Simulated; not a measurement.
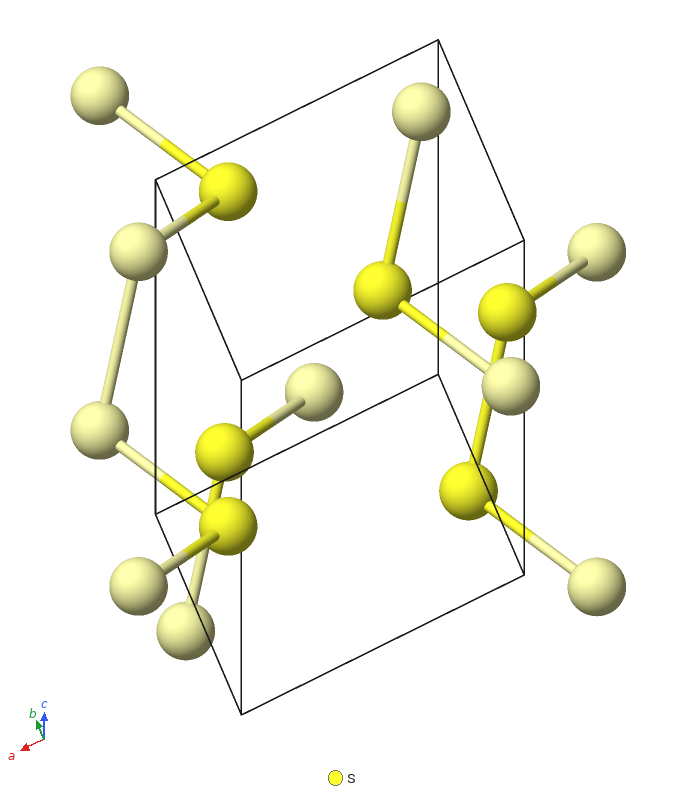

A ball-and-stick rendering, viewed from a general direction. The parallelepiped is the conventional unit cell. The bonded neighbours beyond the faces are included, in fainter colours.

S, space group P3_121 (No. 152), a = 4.32 Å, b = 4.32 Å, c = 4.43 Å, α = 90.00°, β = 90.00°, γ = 120.00°.

All computed values are from the program, DFT PBE+D3(BJ), scalar-relativistic, plane waves, PAW. Settings: an energy cutoff of 420 eV, 6×6×6 k-mesh, Gaussian smearing of 0.02 eV, no spin polarisation.

Classify it as metallic or gapped, with the value.

A semiconductor at this level, with a gap of 1.76 eV on the k-mesh (the true edges may lie between mesh points, so the gap can be somewhat smaller).

Starting structure: a structure as deposited in the Crystallography Open Database, with elements exchanged, so it need not be a known form of the compound. The geometry was optimised with the program, DFT PBE+D3(BJ), scalar-relativistic, plane waves, PAW.

Time and hardware: the PBE+D3(BJ) cell relaxation behind this (3 atoms in its input) took 19 s (wall time) on one thread of AMD EPYC 7R43 (Zen 3), with a peak memory of 0.41 GiB. The host was shared with other jobs. The program was a development build.
